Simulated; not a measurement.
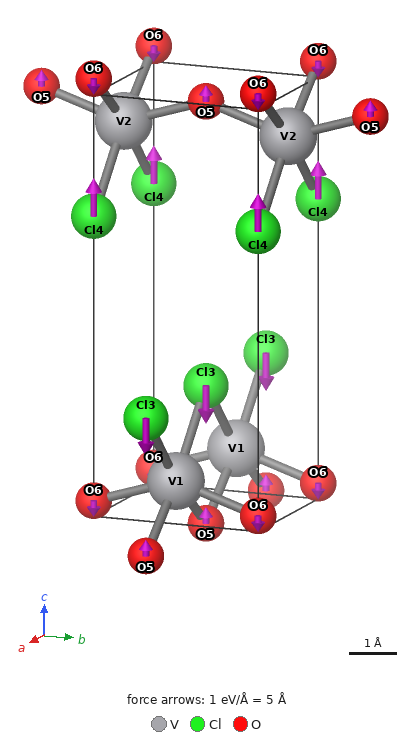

A changed version of solid VClO (built on the VClO-type type), with the computed forces as purple arrows. Besides, the cell is strained by +0.9 % along c and none across it (volume +0.9 %). Style: ball-and-stick. Shown: the cell of the calculation, slightly off an axis.

Method: DFT PBE+U, scalar-relativistic, plane waves, PAW. (plane-wave cutoff 420 eV; k-point mesh 6 × 6 × 2; occupations gaussian; smearing width 0.05 eV; U V 3.25 eV; collinear spin)

Describe the distortion and the response.

The atoms keep their fractional coordinates. No relaxation follows. Near-neighbour distances before and after: Cl–V 2.406 → 2.419 Å, O–V 2.114 → 2.122 Å. The space group stays Pmmn (No. 59). The energy changes by less than 1 meV per atom. Pressure: 0.0 GPa before, −0.8 GPa after. The principal stresses (compression positive) are −0.4 GPa along b, −0.8 GPa along a, −1.3 GPa along c. The largest forces, 0.17 eV/Å, act on Cl3 and Cl4; on Cl3 it points along −c. The absolute magnetisation per cell goes from 4.21 to 4.22 μB (net moment 4.00 and 4.00 μB). The gap on the k-mesh goes from 1.75 to 1.76 eV.

Limits of the set-up: without a dispersion correction the spacing of layers or molecules that only dispersion holds together is unreliable.

Wall time of the runs with 6 atoms in the input: PBE+U single point, 16 s; PBE+U fixed-volume relaxation, 50 s. They ran on 4 threads of Arm Neoverse N1. Launch command: `dft run input.yaml --threads 4 --pin off --max-ram 7168MiB --backend cpu --events-out ev --progress --plain --runs-dir out`. This isn't a like-for-like benchmark. The hosts were shared, and the program was a development build.
